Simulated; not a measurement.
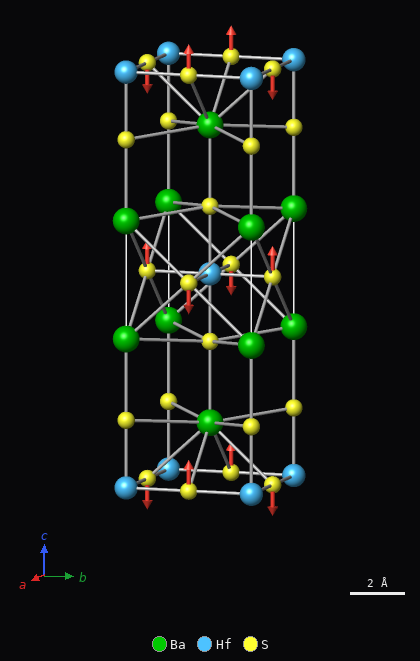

One vibrational mode of crystalline Ba2HfS4 at the zone centre. Displacements are drawn as red arrows; their common scale and sign are arbitrary. The picture is a ball-and-stick view of the conventional cell (2 times the calculation's cell), seen slightly off an axis. Lengths and directions refer to the drawn axes.

These are results of DFT PBE, scalar-relativistic, plane waves, PAW, not measurements. (plane-wave cutoff 420 eV; k-point mesh 8 × 8 × 8; occupations gaussian; smearing width 0.05 eV; no spin polarisation)

Frequencies are those without the non-analytic (LO–TO) term.

**What mode is this, and where does it lie in the spectrum?**

This is the B₂u mode at 4.17 THz, optical level 8 of 12, counted from below, silent by symmetry (neither infrared- nor Raman-active). The Ba and Hf and S (4e) atoms stay at rest; all motion is along c; atoms of one kind move against one another, with no net shift of their sublattice.

Run time: the PBE phonon run behind this took 5.4 min of wall time on 2 threads of Arm Neoverse V2, with a peak memory of 1.3 GiB. Command: `dft run input.yaml --threads 2 --pin off --max-ram 5120MiB --backend cpu --events-out ev --progress --plain --runs-dir out`. The host was shared with other jobs. The program was a development build.
